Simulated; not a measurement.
System: SiO₂, space group P3_221 (No. 154).

The given structure:
```
CELL_PARAMETERS angstrom
4.91528 0.00000 0.00000
-2.45764 4.25676 0.00000
0.00000 0.00000 5.42209
ATOMIC_POSITIONS crystal
Si 0.46612 0.00000 0.66667
Si 0.00000 0.46612 0.33333
Si 0.53388 0.53388 0.00000
O 0.27398 0.41015 0.22023
O 0.58985 0.86384 0.88690
O 0.13616 0.72602 0.55356
O 0.41015 0.27398 0.77977
O 0.86384 0.58985 0.11310
O 0.72602 0.13616 0.44644
```

How it was computed, with an electronic-structure code: one atom of a crystal moved along a line, all else fixed, by plane-wave density functional theory with PAW datasets, free energies less that of the undisturbed cell, pressure positive in compression; scalar-relativistic. Level: PBE with D3(BJ), no spin polarisation.

| setting | value |
| --- | --- |
| wave cutoff | 420 eV |
| k mesh | 6×6×4 |
| occupations | Gaussian |
| smearing width | 0.05 eV |
| k shift | (0, 0, 0) (mesh steps) |
| start | relaxed |
| moved atom | 4 |
| direction | (−0.9142, 0.1467, 0.3777) (Cartesian unit vector) |

Predict the energy change, force along the direction (sum over moved atoms), pressure and gap on the k mesh against displacement. The displacement takes the values −0.2000, −0.1333, −0.0667, 0.0000, 0.0333, 0.0667, 0.1000, 0.1333, 0.1667, 0.2000 Å.

The energy rises on both sides of the starting structure, which is therefore the lowest of these points. The energy change is 0.92 eV/cell at displacement −0.2000 Å and 1.22 eV/cell at 0.2000 Å; the lowest computed point is at displacement 0.0000 Å (0.00 eV/cell). The force along the direction (sum over moved atoms) falls from 9.0 eV/Å at displacement −0.2000 Å to −13.8 eV/Å at 0.2000 Å, and changes sign near 0.000 Å. The pressure goes from 2.139 GPa at displacement −0.2000 Å to 5.480 GPa at 0.2000 Å, not monotonically, with a low of −0.031 GPa at −0.0667 Å. The gap on the k mesh stays open and runs from 5.621 eV at displacement −0.2000 Å to 5.739 eV at 0.2000 Å, with its largest value, 5.836 eV, at 0.0333 Å.

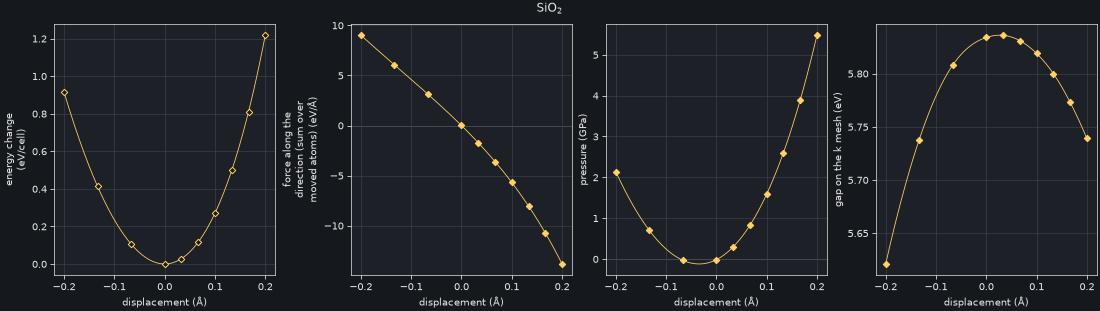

Time and hardware: 10 of the runs behind this (PBE+D3(BJ) single point; inputs of 9 atoms) took 2.5 to 11 s of wall time each (median 7 s), on 2 threads of Intel Xeon 6975P-C (Granite Rapids) or Intel Xeon Platinum 8488C (Sapphire Rapids). Launch command: `dft run input.yaml --threads 2 --pin off --max-ram 5120MiB --backend cpu --events-out ev --progress --plain --runs-dir out`. The hosts were shared with other jobs. The program was a development build.
